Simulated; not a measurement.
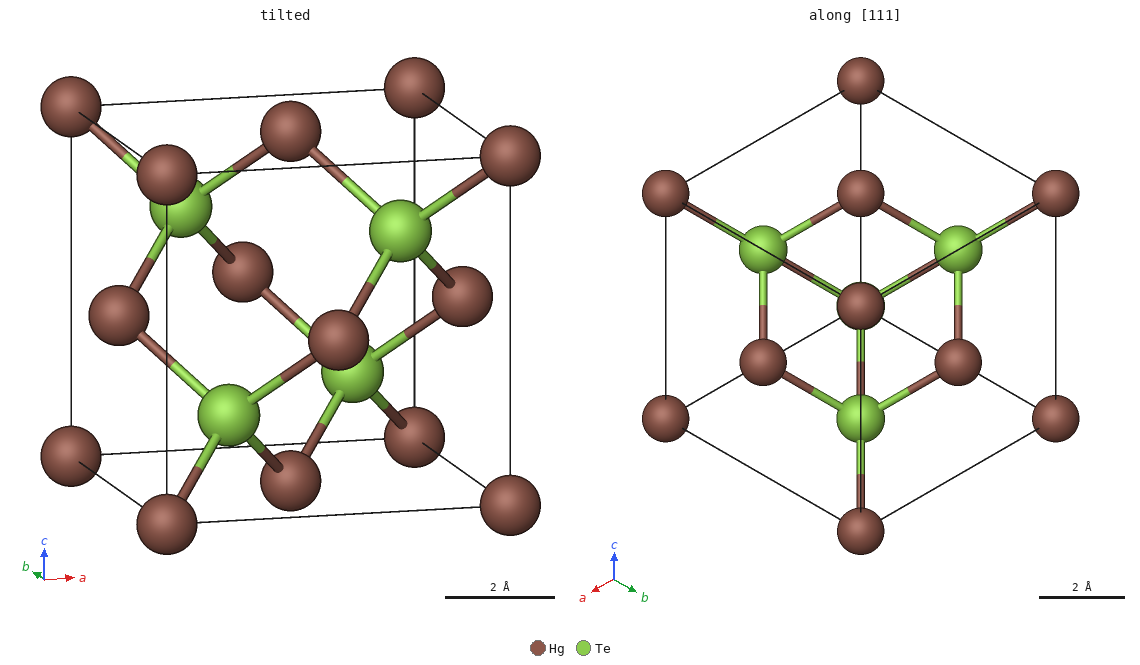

The image is a ball-and-stick drawing of a crystal, viewed slightly off an axis and along [111]. Atoms at the boundary of the conventional unit cell (the box) are drawn once for each face, edge or corner they touch. Cell: a = 6.553 Å, b = 6.553 Å, c = 6.553 Å, α = 90.00°, β = 90.00°, γ = 90.00°.

Write a short crystallographic description.

The structure is one of HgTe. Symmetry: F-43m (No. 216), face-centred cubic lattice. The arrangement is known as zinc blende (sphalerite type). The cell comprises 4 formula units: 4 Hg, 4 Te. Hg sits among four Te in a tetrahedral arrangement at about 2.8 Å. Te bonds to four Hg in a tetrahedral arrangement at about 2.8 Å. The bonds build a three-dimensional framework.

Its origin is a structure as deposited in the Crystallography Open Database. The cell was then strained or its atoms displaced on purpose. It was run through an electronic-structure code as a DFT input.

Cost: the run behind this (2 atoms in its input) took 12 s of wall time on one thread of Arm Neoverse V2, with a peak memory of 0.45 GiB. The host was shared, and the program was a development build.
